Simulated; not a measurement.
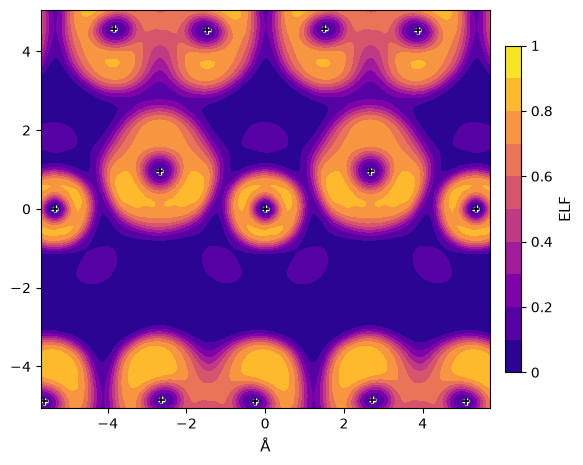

The ELF on a plane through atoms (crosses mark nuclei in the plane).

The calculation used DFT PBEsol, scalar-relativistic, plane waves, PAW.

Candidates:
A. ZrSe$_{3}$, a = 5.35 Å, b = 3.72 Å, c = 9.50 Å, α = 90.00°, β = 97.33°, γ = 90.00°. Space group P2₁/m.
B. Sn, a = 5.84 Å, b = 5.84 Å, c = 3.15 Å, α = 90.00°, β = 90.00°, γ = 90.00°. Space group I4₁/amd.

> Which candidate gave the map?

Candidate A: ZrSe$_{3}$ on the (010) plane of the conventional cell, which holds Zr and Se. Se–Se (2.38 Å): the ELF peaks at about 0.60 between the atoms. Zr–Se (2.84 Å): the ELF is about 0.45 at the midpoint.

Time and hardware: of two timed runs behind this (PBEsol cell relaxation), the shorter took 86 s of wall time and the longer 4.2 min, on 1 to 4 threads of AMD EPYC (Zen 3) or Arm Neoverse V1. Shared hosts; development build.
